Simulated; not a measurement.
System: Ga₃Sb, space group I4/mmm (No. 139).

Structure:
```
Ga Sb
1.0
    -2.28567    2.28567    4.22032
     2.28567   -2.28567    4.22032
     2.28567    2.28567   -4.22032
Ga Sb
3 1
Direct
  0.75000 0.25000 0.50000
  0.25000 0.75000 0.50000
  0.50000 0.50000 0.00000
  0.00000 0.00000 0.00000
```

Input of one of the runs behind the figure:
```
crystal:
  lattice:
    - [-2.158799, 2.158799, 4.760484]
    - [2.158799, -2.158799, 4.760484]
    - [2.158799, 2.158799, -4.760484]
  atoms:
    - { symbol: Ga, position: [0.75, 0.25, 0.5] }
    - { symbol: Ga, position: [0.25, 0.75, 0.5] }
    - { symbol: Ga, position: [0.5, 0.5, 0.0] }
    - { symbol: Sb, position: [0.0, 0.0, 0.0] }
basis:
  ecutwfc: 420
kpoints:
  mp_grid: { grid: [14, 14, 14] }
hamiltonian:
  xc: pbe
scf:
  occupations: { method: gaussian, width: 0.1 }
output:
  forces: true
  stress: true
  eigenvalues: true
  write_density: true
  write_potential: true
  elf: true
  volumetric_format: npy
relax:
  adjacent_minimum: "off"
  f_tol: 0.005
  max_steps: 80
  cell: { stress_tol: 0.05 }
```

Launched with:
```bash
dft run input.yaml --threads 1 --pin off --max-ram 2560MiB --backend cpu --events-out ev --progress --plain --runs-dir out
```

Computed with an electronic-structure code: third-order Birch-Murnaghan fit to density functional energies at scaled volumes of the given relaxed cell, shape and atoms relaxed at each volume (as far as symmetry leaves them free); energies count from the fitted minimum; plane waves with PAW datasets, Γ-centred k mesh. Level: PBE, no spin polarisation.

```json
{"setting": "wave cutoff", "value": "420 eV"}
{"setting": "k mesh", "value": "14×14×14"}
{"setting": "occupations", "value": "Gaussian"}
{"setting": "smearing width", "value": "0.1 eV"}
```

What does the calculation give for the energy above the minimum against volume? The volume takes the values 20.725, 21.387, 22.048, 22.710, 23.371 Å³/atom.

A third-order Birch–Murnaghan fit gives V0 = 22.05 Å³/atom, B0 = 45.3 GPa and B′ = 4.8. The energy above the minimum is 12.7 meV/atom at volume 20.725 Å³/atom and 10.0 meV/atom at 23.371 Å³/atom; the lowest computed point is at volume 22.048 Å³/atom (0.0 meV/atom). The solid is metallic at every point.

```tsv
volume (Å³/atom)	energy above the minimum (meV/atom)
20.725	12.7
21.387	3.0
22.048	0.0
22.710	2.6
23.371	10.0
```

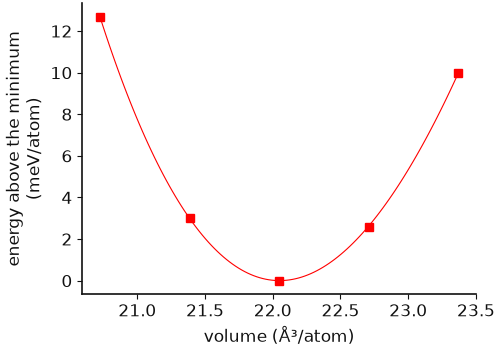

Wall-clock times with 4 atoms in the input, where recorded: PBE fixed-volume relaxation (4 runs), 33 to 36 s each; PBE cell relaxation, 3.4 min. They ran on one thread of AMD EPYC 9R45 (Zen 5). This isn't a like-for-like benchmark. The hosts were shared, so the times are rough. The program was a development build.
